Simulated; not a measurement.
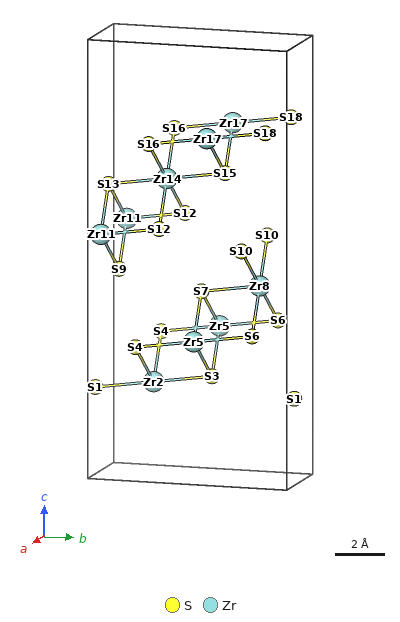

**Figure 1.** The starting structure (ball-and-stick view of the cell of the calculation, with the vacuum cut short, seen slightly off an axis; atoms are numbered from 1 in the order of the input). An atom can appear more than once, as a periodic image.

**Geometry relaxation, with input and output: ZrS2 (part 1 of 3)**

The run: geometry relaxation of ZrS2 (slab, 18 atoms in the cell). Method and program: DFT PBEsol, scalar-relativistic, plane waves, PAW, no spin polarisation.

The structure derives from an entry of the Crystallography Open Database. It belongs to a series of runs on one base structure; here: (1 0 2) slab, atoms relaxed. Figures and captions count atoms from 1; the log counts them from 0 in places.

## What the program printed
```
Engine: dft, aarch64-unknown-linux-gnu
Pseudopotentials: kind: paw
Pseudopotential: S, paw, valence charge 6, recommended cutoff 420 eV (normal), S.paw
Pseudopotential: Zr, paw, valence charge 12, recommended cutoff 420 eV (normal), Zr.paw
Functional definition: PBEsol
  exchange = pbesol_x
  correlation = pbesol_c
Crystal: 18 atoms, lattice volume = 826.421 Å³
Basis set: ecut = 420 eV, 16085 PW (Γ), exchange–correlation on 50×120×360 points (8 copies of the dense FFT grid, shifted against one another)
Bands: 90, of which v1, the nominal top of the filled ones, is band 72 counted from 1 (71 counted from 0)
Symmetry: 2 space group operations
k-points: 8 of 21 (time reversal used)
Non-local potential: S, projectors of the file, l = 0: 2, l = 1: 2, l = 2: 2
Non-local potential: Zr, projectors of the file, l = 0: 3, l = 1: 2, l = 2: 2, l = 3: 2
PAW form: soft (Blöchl's): semilocal exchange-correlation on the pseudo side does not see the compensation charge
PAW frozen core: S, regenerated for the run's functional, and the local potential with it (the file was generated under x = pbe(κ = 0.804, μ = 0.2195149727645171), c = pbe(β = 0.06672455060314922))
PAW frozen core: Zr, regenerated for the run's functional, and the local potential with it (the file was generated under x = pbe(κ = 0.804, μ = 0.2195149727645171), c = pbe(β = 0.06672455060314922))
PAW one-centre angular grid: S, 110 points (default); XC on 64 Gauss nodes
PAW one-centre angular grid: Zr, 590 points (default); XC on 64 Gauss nodes
Initial density: superposition of atomic densities (neutral atoms: chi_scale 0, normalization atom), corrected by the library's trained network
Initial wavefunctions: pseudopotential atomic-orbital guess
Functional: x = pbesol(κ = 0.804, μ = 0.12345679012345678), c = pbesol(β = 0.046)
SCF iter   1: F=—  HF=-35411.250918 eV  |F-HF|=—  |Δ(HF+E_count)|=         —  Δρ=4.98e-3  dr2=8.04e-1  ethr=1.77e-3  p=-0.000 e·Å  D=-6.50e-12 V/Å  ΔV_dip=0.00 eV  dr2_dipole=1.55e-6  V_vac-E_F(+/−)=4.68/4.68 eV  ⟨swp⟩=6.2  Hψ=2955  notcnv=0  defer=4
efield: sawtooth ramp at fractional position 0.9800 (placed from the atoms, in the widest stretch of the axis that holds none; the zero of the levels goes with the place), width 0.0400; the density the first Hamiltonian is built on has a dipole p = -0.000 e·Å; the dipole correction subtracts the counter field D = -6.50e-12 V/Å, which shifts the + side's vacuum level by +0.00 eV against the − side's; the planar-averaged density in the ramp window peaks in size at 6.0e-6 e/Å³
preconditioner: auto → LDOS  [metal: Δε(μ)=0.026 eV  Ē_g=6.624 eV  σ=0.050 eV  W_gap=0.28  n_scr=118 (ndim 8)  ℏωp=12.7 eV  f_vac=0.462  D(μ)=13.94/eV (n_scr^D=60)  β→1.0]
SCF iter   2: F=—  HF=-35411.245482 eV  |F-HF|=—  |Δ(HF+E_count)|=   5.44e-3  Δρ=4.86e-3  dr2=6.10e-1  ethr=5.58e-4  p=-0.000 e·Å  D=-4.63e-6 V/Å  ΔV_dip=0.00 eV  dr2_dipole=3.87e-4  V_vac-E_F(+/−)=4.59/4.59 eV  ⟨swp⟩=2.9  Hψ=1255  notcnv=0  defer=71
SCF iter   3: F=—  HF=-35411.168150 eV  |F-HF|=—  |Δ(HF+E_count)|=   7.73e-2  Δρ=1.41e-3  dr2=8.92e-2  ethr=4.24e-4  p=-0.000 e·Å  D=-2.43e-5 V/Å  ΔV_dip=0.00 eV  dr2_dipole=5.77e-6  V_vac-E_F(+/−)=4.62/4.62 eV  ⟨swp⟩=2.1  Hψ=1011  notcnv=0  defer=71
SCF iter   4: F=—  HF=-35411.162385 eV  |F-HF|=—  |Δ(HF+E_count)|=   5.76e-3  Δρ=8.38e-4  dr2=3.06e-2  ethr=6.20e-5  p=0.000 e·Å  D=4.26e-7 V/Å  ΔV_dip=-0.00 eV  dr2_dipole=1.12e-7  V_vac-E_F(+/−)=4.62/4.62 eV  ⟨swp⟩=2.0  Hψ=865  notcnv=0  defer=71
SCF iter   5: F=—  HF=-35411.159968 eV  |F-HF|=—  |Δ(HF+E_count)|=   2.42e-3  Δρ=3.99e-4  dr2=4.49e-3  ethr=2.12e-5  p=-0.000 e·Å  D=-1.15e-5 V/Å  ΔV_dip=0.00 eV  dr2_dipole=2.91e-9  V_vac-E_F(+/−)=4.62/4.62 eV  ⟨swp⟩=2.1  Hψ=853  notcnv=0  defer=71
SCF iter   6: F=—  HF=-35411.159229 eV  |F-HF|=—  |Δ(HF+E_count)|=   7.39e-4  Δρ=1.88e-4  dr2=8.47e-4  ethr=3.12e-6  p=-0.000 e·Å  D=-5.13e-6 V/Å  ΔV_dip=0.00 eV  dr2_dipole=2.02e-6  V_vac-E_F(+/−)=4.63/4.63 eV  ⟨swp⟩=2.1  Hψ=926  notcnv=0  defer=71
SCF iter   7: F=—  HF=-35411.159228 eV  |F-HF|=—  |Δ(HF+E_count)|=   1.51e-6  Δρ=6.83e-5  dr2=7.11e-5  ethr=5.88e-7  p=0.000 e·Å  D=1.20e-6 V/Å  ΔV_dip=-0.00 eV  dr2_dipole=1.16e-7  V_vac-E_F(+/−)=4.63/4.63 eV  ⟨swp⟩=2.0  Hψ=940  notcnv=0  defer=71
SCF iter   8: F=—  HF=-35411.159245 eV  |F-HF|=—  |Δ(HF+E_count)|=   1.74e-5  Δρ=2.90e-5  dr2=1.79e-5  ethr=4.94e-8  p=-0.000 e·Å  D=-2.28e-6 V/Å  ΔV_dip=0.00 eV  dr2_dipole=3.25e-7  V_vac-E_F(+/−)=4.63/4.63 eV  ⟨swp⟩=2.0  Hψ=987  notcnv=0  defer=71
SCF iter   9: F=-35411.159249 eV  HF=-35411.159250 eV  |F-HF|=6.38e-7  |Δ(HF+E_count)|=   5.12e-6  Δρ=1.23e-5  dr2=3.47e-6  ethr=6.94e-9  p=0.000 e·Å  D=1.59e-6 V/Å  ΔV_dip=-0.00 eV  dr2_dipole=3.50e-7  V_vac-E_F(+/−)=4.63/4.63 eV  ⟨swp⟩=19.8  Hψ=6918  notcnv=0
SCF 1 converged in 9 iterations: F = -35411.159249 eV  dr2 = 3.47e-6
  greatest PAW one-centre occupation: 0.996 electrons in one spin orbital (limit 2), on the Zr atom at site 1 (counted from 0), in its partial waves of l = 0
relax step   1: F+E_penalty+E_count = -35411.15924947 eV  Δ(F+E_penalty+E_count) = +0.000e0 eV  max|allowed force component| = 2.744e0 eV/Å  Δτ_max = 0.0000 Å  (9 SCF iters, dr2 threshold 1.00e-5 eV, accepted)
Initial density: handed on by an earlier stage of this run
Initial wavefunctions: those handed on with the density
iter 1 solved again at ethr=1.01e-3 eV; its pass at ethr=3.10e-3 eV (dr2=1.45e0 eV) is discarded
SCF iter   1: F=—  HF=-35413.145740 eV  |F-HF|=—  |Δ(HF+E_count)|=         —  Δρ=8.72e-3  dr2=1.49e0  ethr=1.01e-3  p=0.000 e·Å  D=1.59e-6 V/Å  ΔV_dip=-0.00 eV  dr2_dipole=2.71e-9  V_vac-E_F(+/−)=4.86/4.86 eV  ⟨swp⟩=1.1  Hψ=2701  notcnv=0  defer=56
efield: sawtooth ramp at fractional position 0.9800 (handed on by an earlier solve), width 0.0400; the density the first Hamiltonian is built on has a dipole p = 0.000 e·Å; the dipole correction subtracts the counter field D = 1.59e-6 V/Å, which shifts the + side's vacuum level by -0.00 eV against the − side's; the planar-averaged density in the ramp window peaks in size at 2.6e-7 e/Å³
preconditioner: auto → Resta (q_TF=auto, 2.039 Å⁻¹)  ε∞=4.3  [insulator: Δε(μ)=0.560 eV  Ē_g=6.957 eV  σ=0.050 eV  W_gap=1.00  n_scr=118 (ndim 8)  ℏωp=12.7 eV  f_vac=0.469  D(μ)=0.00/eV (n_scr^D=0)  ε∞_Penn≈4.3  vacuum switching on, ρ_ref=3.5e-3 e/Å³]
SCF iter   2: F=—  HF=-35412.913752 eV  |F-HF|=—  |Δ(HF+E_count)|=   2.32e-1  Δρ=4.24e-3  dr2=2.33e-1  ethr=1.01e-3  p=-0.000 e·Å  D=-4.59e-6 V/Å  ΔV_dip=0.00 eV  dr2_dipole=9.88e-8  V_vac-E_F(+/−)=4.96/4.96 eV  ⟨swp⟩=2.8  Hψ=988  notcnv=0  defer=56
preconditioner: auto → LDOS  [insulator: Δε(μ)=0.113 eV  Ē_g=6.965 eV  σ=0.050 eV  W_gap=0.89  n_scr=118 (ndim 8)  ℏωp=12.7 eV  f_vac=0.469  D(μ)=1.79/eV (n_scr^D=4)  ε∞_Penn≈4.3  β→1.0]
SCF iter   3: F=—  HF=-35412.895776 eV  |F-HF|=—  |Δ(HF+E_count)|=   1.80e-2  Δρ=1.88e-3  dr2=1.17e-1  ethr=1.62e-4  p=0.000 e·Å  D=1.01e-5 V/Å  ΔV_dip=-0.00 eV  dr2_dipole=8.18e-8  V_vac-E_F(+/−)=4.86/4.86 eV  ⟨swp⟩=3.0  Hψ=1293  notcnv=0  defer=77
SCF iter   4: F=—  HF=-35412.883984 eV  |F-HF|=—  |Δ(HF+E_count)|=   1.18e-2  Δρ=8.05e-4  dr2=3.47e-2  ethr=8.14e-5  p=-0.000 e·Å  D=-6.18e-6 V/Å  ΔV_dip=0.00 eV  dr2_dipole=7.72e-8  V_vac-E_F(+/−)=4.96/4.96 eV  ⟨swp⟩=2.0  Hψ=1072  notcnv=0  defer=77
SCF iter   5: F=—  HF=-35412.881600 eV  |F-HF|=—  |Δ(HF+E_count)|=   2.38e-3  Δρ=3.65e-4  dr2=4.12e-3  ethr=2.41e-5  p=-0.000 e·Å  D=-3.75e-6 V/Å  ΔV_dip=0.00 eV  dr2_dipole=1.07e-11  V_vac-E_F(+/−)=4.95/4.95 eV  ⟨swp⟩=2.0  Hψ=739  notcnv=0  defer=77
SCF iter   6: F=—  HF=-35412.881357 eV  |F-HF|=—  |Δ(HF+E_count)|=   2.43e-4  Δρ=8.66e-5  dr2=1.04e-4  ethr=2.86e-6  p=-0.000 e·Å  D=-3.08e-6 V/Å  ΔV_dip=0.00 eV  dr2_dipole=1.59e-9  V_vac-E_F(+/−)=4.95/4.95 eV  ⟨swp⟩=2.0  Hψ=920  notcnv=0  defer=77
SCF iter   7: F=-35412.881386 eV  HF=-35412.881394 eV  |F-HF|=7.34e-6  |Δ(HF+E_count)|=   3.72e-5  Δρ=3.48e-5  dr2=2.35e-5  ethr=6.94e-8  p=-0.000 e·Å  D=-1.53e-6 V/Å  ΔV_dip=0.00 eV  dr2_dipole=5.41e-10  V_vac-E_F(+/−)=4.95/4.95 eV  ⟨swp⟩=21.1  Hψ=7695  notcnv=0
SCF 2 converged in 7 iterations: F = -35412.881386 eV  dr2 = 2.35e-5
  greatest PAW one-centre occupation: 0.996 electrons in one spin orbital (limit 2), on the Zr atom at site 16 (counted from 0), in its partial waves of l = 0
relax step   2: F+E_penalty+E_count = -35412.88138635 eV  Δ(F+E_penalty+E_count) = -1.722e0 eV  max|allowed force component| = 1.315e0 eV/Å  Δτ_max = 0.1944 Å  (7 SCF iters, dr2 threshold 1.00e-4 eV, accepted)
[... from here on the SCF iterations and repeated set-up lines of each step are left out, up to the last step ...]
SCF 3 converged in 8 iterations: F = -35413.415089 eV  dr2 = 6.32e-6
relax step   3: F+E_penalty+E_count = -35413.41508925 eV  Δ(F+E_penalty+E_count) = -5.337e-1 eV  max|allowed force component| = 8.871e-1 eV/Å  Δτ_max = 0.1947 Å  (8 SCF iters, dr2 threshold 1.00e-4 eV, accepted)
SCF 4 converged in 7 iterations: F = -35413.730885 eV  dr2 = 2.43e-5
relax step   4: F+E_penalty+E_count = -35413.73088485 eV  Δ(F+E_penalty+E_count) = -3.158e-1 eV  max|allowed force component| = 4.307e-1 eV/Å  Δτ_max = 0.1989 Å  (7 SCF iters, dr2 threshold 1.00e-4 eV, accepted)
SCF 5 converged in 7 iterations: F = -35413.896482 eV  dr2 = 2.54e-5
relax step   5: F+E_penalty+E_count = -35413.89648250 eV  Δ(F+E_penalty+E_count) = -1.656e-1 eV  max|allowed force component| = 1.575e-1 eV/Å  Δτ_max = 0.2000 Å  (7 SCF iters, dr2 threshold 4.37e-5 eV, accepted)
SCF 6 converged in 8 iterations: F = -35413.956360 eV  dr2 = 7.94e-7
relax step   6: F+E_penalty+E_count = -35413.95635992 eV  Δ(F+E_penalty+E_count) = -5.988e-2 eV  max|allowed force component| = 2.087e-1 eV/Å  Δτ_max = 0.1951 Å  (8 SCF iters, dr2 threshold 3.32e-6 eV, accepted)
SCF 7 converged in 7 iterations: F = -35414.008647 eV  dr2 = 3.76e-6
relax step   7: F+E_penalty+E_count = -35414.00864702 eV  Δ(F+E_penalty+E_count) = -5.229e-2 eV  max|allowed force component| = 1.847e-1 eV/Å  Δτ_max = 0.2000 Å  (7 SCF iters, dr2 threshold 5.82e-6 eV, accepted)
SCF 8 converged in 6 iterations: F = -35414.052632 eV  dr2 = 9.44e-6
relax step   8: F+E_penalty+E_count = -35414.05263170 eV  Δ(F+E_penalty+E_count) = -4.398e-2 eV  max|allowed force component| = 2.147e-1 eV/Å  Δτ_max = 0.1931 Å  (6 SCF iters, dr2 threshold 2.67e-5 eV, accepted)
SCF 9 converged in 7 iterations: F = -35414.085408 eV  dr2 = 1.81e-6
relax step   9: F+E_penalty+E_count = -35414.08540834 eV  Δ(F+E_penalty+E_count) = -3.278e-2 eV  max|allowed force component| = 1.671e-1 eV/Å  Δτ_max = 0.1955 Å  (7 SCF iters, dr2 threshold 3.61e-5 eV, accepted)
SCF 10 converged in 6 iterations: F = -35414.123150 eV  dr2 = 9.20e-6
relax step  10: F+E_penalty+E_count = -35414.12314989 eV  Δ(F+E_penalty+E_count) = -3.774e-2 eV  max|allowed force component| = 1.370e-1 eV/Å  Δτ_max = 0.1940 Å  (6 SCF iters, dr2 threshold 1.69e-5 eV, accepted)
SCF 11 converged in 7 iterations: F = -35414.147819 eV  dr2 = 2.66e-6
relax step  11: F+E_penalty+E_count = -35414.14781859 eV  Δ(F+E_penalty+E_count) = -2.467e-2 eV  max|allowed force component| = 1.441e-1 eV/Å  Δτ_max = 0.1958 Å  (7 SCF iters, dr2 threshold 1.14e-5 eV, accepted)
SCF 12 converged in 7 iterations: F = -35414.168713 eV  dr2 = 3.48e-6
relax step  12: F+E_penalty+E_count = -35414.16871261 eV  Δ(F+E_penalty+E_count) = -2.089e-2 eV  max|allowed force component| = 1.389e-1 eV/Å  Δτ_max = 0.1909 Å  (7 SCF iters, dr2 threshold 1.39e-5 eV, accepted)
SCF 13 converged in 6 iterations: F = -35414.182371 eV  dr2 = 7.14e-6
relax step  13: F+E_penalty+E_count = -35414.18237109 eV  Δ(F+E_penalty+E_count) = -1.366e-2 eV  max|allowed force component| = 1.796e-1 eV/Å  Δτ_max = 0.1930 Å  (6 SCF iters, dr2 threshold 1.79e-5 eV, accepted)
SCF 14 converged in 6 iterations: F = -35414.189620 eV  dr2 = 1.41e-5
relax step  14: F+E_penalty+E_count = -35414.18961976 eV  Δ(F+E_penalty+E_count) = -7.249e-3 eV  max|allowed force component| = 1.922e-1 eV/Å  Δτ_max = 0.1943 Å  (6 SCF iters, dr2 threshold 3.00e-5 eV, accepted)
SCF 15 converged in 6 iterations: F = -35414.194602 eV  dr2 = 1.69e-5
relax step  15: F+E_penalty+E_count = -35414.19460199 eV  Δ(F+E_penalty+E_count) = -4.982e-3 eV  max|allowed force component| = 1.336e-1 eV/Å  Δτ_max = 0.1313 Å  (6 SCF iters, dr2 threshold 3.69e-5 eV, accepted)
SCF 16 converged in 5 iterations: F = -35414.196494 eV  dr2 = 6.66e-6
relax step  16: F+E_penalty+E_count = -35414.19649368 eV  Δ(F+E_penalty+E_count) = -1.892e-3 eV  max|allowed force component| = 7.455e-2 eV/Å  Δτ_max = 0.0191 Å  (5 SCF iters, dr2 threshold 8.62e-6 eV, accepted)
SCF 17 converged in 6 iterations: F = -35414.197387 eV  dr2 = 8.38e-7
relax step  17: F+E_penalty+E_count = -35414.19738652 eV  Δ(F+E_penalty+E_count) = -8.928e-4 eV  max|allowed force component| = 3.128e-2 eV/Å  Δτ_max = 0.0131 Å  (6 SCF iters, dr2 threshold 1.73e-6 eV, accepted)
SCF iter   1: F=—  HF=-35414.198359 eV  |F-HF|=—  |Δ(HF+E_count)|=         —  Δρ=2.50e-4  dr2=9.79e-4  ethr=4.24e-6  p=-0.000 e·Å  D=-3.15e-5 V/Å  ΔV_dip=0.00 eV  dr2_dipole=1.48e-6  V_vac-E_F(+/−)=6.45/6.45 eV  ⟨swp⟩=2.0  Hψ=1341  notcnv=0  defer=65
efield: sawtooth ramp at fractional position 0.9800 (handed on by an earlier solve), width 0.0400; the density the first Hamiltonian is built on has a dipole p = -0.000 e·Å; the dipole correction subtracts the counter field D = -3.15e-5 V/Å, which shifts the + side's vacuum level by +0.00 eV against the − side's; the planar-averaged density in the ramp window peaks in size at 9.6e-7 e/Å³
preconditioner: auto → LDOS  [metal: Δε(μ)=0.020 eV  Ē_g=7.155 eV  σ=0.050 eV  W_gap=0.22  n_scr=118 (ndim 8)  ℏωp=12.7 eV  f_vac=0.463  D(μ)=6.95/eV (n_scr^D=28)  β→1.0]
SCF iter   2: F=—  HF=-35414.198298 eV  |F-HF|=—  |Δ(HF+E_count)|=   6.14e-5  Δρ=1.58e-4  dr2=6.87e-4  ethr=6.80e-7  p=-0.000 e·Å  D=-3.80e-5 V/Å  ΔV_dip=0.00 eV  dr2_dipole=2.91e-7  V_vac-E_F(+/−)=6.46/6.46 eV  ⟨swp⟩=2.1  Hψ=1264  notcnv=0  defer=66
SCF iter   3: F=—  HF=-35414.198172 eV  |F-HF|=—  |Δ(HF+E_count)|=   1.25e-4  Δρ=4.46e-5  dr2=4.63e-5  ethr=4.77e-7  p=0.000 e·Å  D=1.20e-5 V/Å  ΔV_dip=-0.00 eV  dr2_dipole=6.04e-8  V_vac-E_F(+/−)=6.46/6.46 eV  ⟨swp⟩=2.0  Hψ=956  notcnv=0  defer=66
SCF iter   4: F=—  HF=-35414.197595 eV  |F-HF|=—  |Δ(HF+E_count)|=   5.78e-4  Δρ=1.48e-5  dr2=6.69e-6  ethr=3.21e-8  p=-0.000 e·Å  D=-1.24e-5 V/Å  ΔV_dip=0.00 eV  dr2_dipole=6.23e-8  V_vac-E_F(+/−)=6.46/6.45 eV  ⟨swp⟩=3.0  Hψ=1031  notcnv=0  defer=66
SCF iter   5: F=—  HF=-35414.197594 eV  |F-HF|=—  |Δ(HF+E_count)|=   5.85e-7  Δρ=4.08e-6  dr2=1.98e-7  ethr=4.65e-9  p=-0.000 e·Å  D=-2.81e-6 V/Å  ΔV_dip=0.00 eV  dr2_dipole=2.77e-9  V_vac-E_F(+/−)=6.46/6.46 eV  ⟨swp⟩=2.0  Hψ=861  notcnv=0  defer=66
SCF iter   6: F=-35414.197594 eV  HF=-35414.197594 eV  |F-HF|=8.76e-9  |Δ(HF+E_count)|=   2.24e-7  Δρ=1.59e-6  dr2=5.81e-8  ethr=6.94e-11  p=-0.000 e·Å  D=-1.01e-6 V/Å  ΔV_dip=0.00 eV  dr2_dipole=6.44e-11  V_vac-E_F(+/−)=6.46/6.46 eV  ⟨swp⟩=15.8  Hψ=6024  notcnv=0
SCF 18 converged in 6 iterations: F = -35414.197594 eV  dr2 = 5.81e-8
relax step  18: F+E_penalty+E_count = -35414.19759432 eV  Δ(F+E_penalty+E_count) = -2.078e-4 eV  max|allowed force component| = 3.333e-3 eV/Å  Δτ_max = 0.0090 Å  (6 SCF iters, accepted)
```

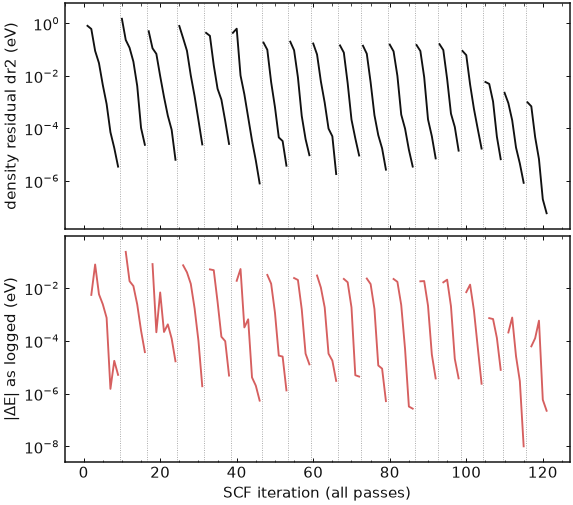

**Figure 2.** Convergence of the self-consistent field: density residual dr2 and size of the energy change against the SCF iteration. The dotted lines part the SCF passes of the relaxation: geometry steps, rejected trials and re-solves on a re-selected basis. The 18 passes take 5 to 9 iterations each, 121 in all.

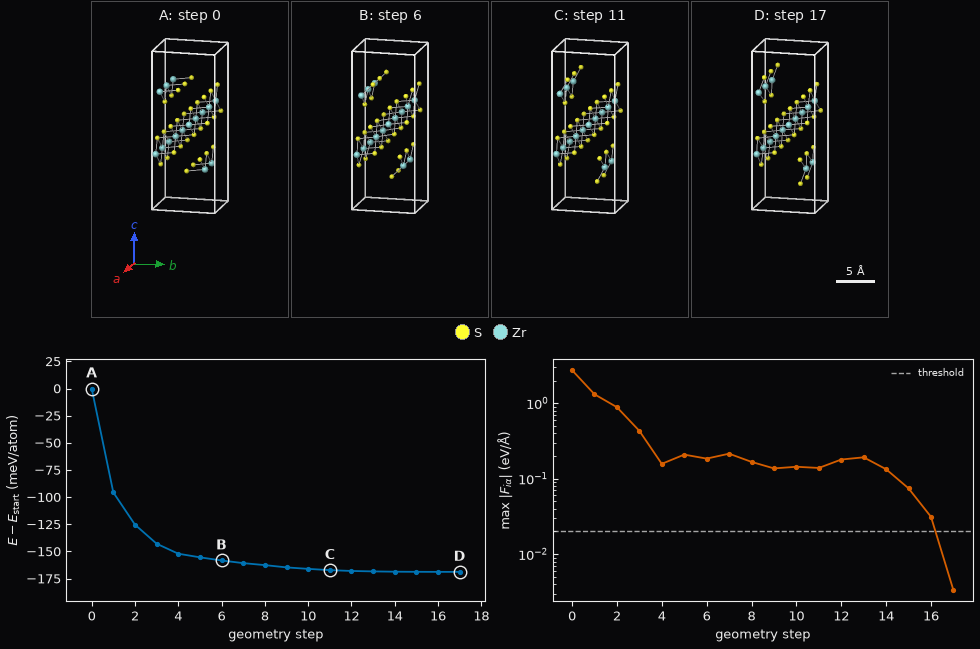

**Figure 3.** Frames of the relaxation (ball-and-stick view of the 2 × 1 repeat of the cell, with the vacuum cut short (origin shifted), seen slightly off an axis) above the curves, on which the letters mark them (the first geometry is step 0 here and step 1 in the log).

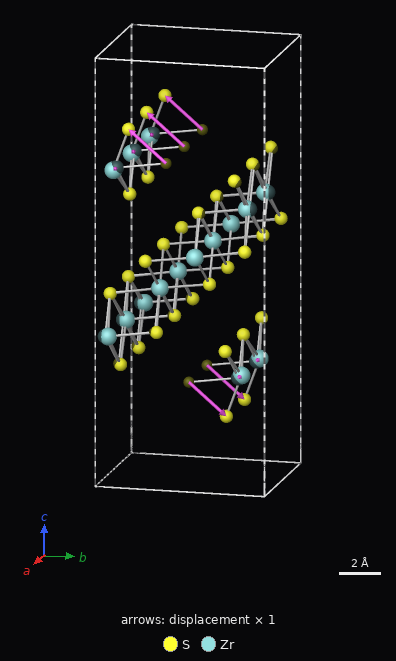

**Figure 4.** Start (faint) and end (solid) with the displacements as pink arrows, at true length (ball-and-stick view of the 2 × 1 repeat of the cell, with the vacuum cut short (origin shifted), seen slightly off an axis). Over 17 geometry steps the energy falls by 169 meV per atom. The largest force component goes from 2.7 to 0.0033 eV/Å. The largest moves, 2.50 Å, are those of S1 and S18. Largest moves by element: S 2.50 Å, Zr 0.21 Å. The lattice vectors keep their values. Among the contacts that change: S1–Zr2 2.549 → 2.258 Å, S4–Zr5 2.549 → 2.684 Å, S15–Zr17 2.549 → 2.456 Å, S13–Zr14 2.549 → 2.481 Å. Among the angles that change: S16–Zr17–S18 180.0° → 114.2°, S15–Zr17–S18 90.7° → 124.4°, S15–Zr17–S16 89.3° → 95.9°. (Atoms are counted from 1 in the order of the input.)

Cost: the PBEsol relaxation behind this (18 atoms in its input) took 18 min (wall time) on 2 threads of Arm Neoverse V1, with a peak memory of 1.4 GiB. Command: `dft run input.yaml --threads 2 --pin off --max-ram 5120MiB --backend cpu --events-out ev --progress --plain --runs-dir out`. The host was shared with other jobs. The program was a development build.
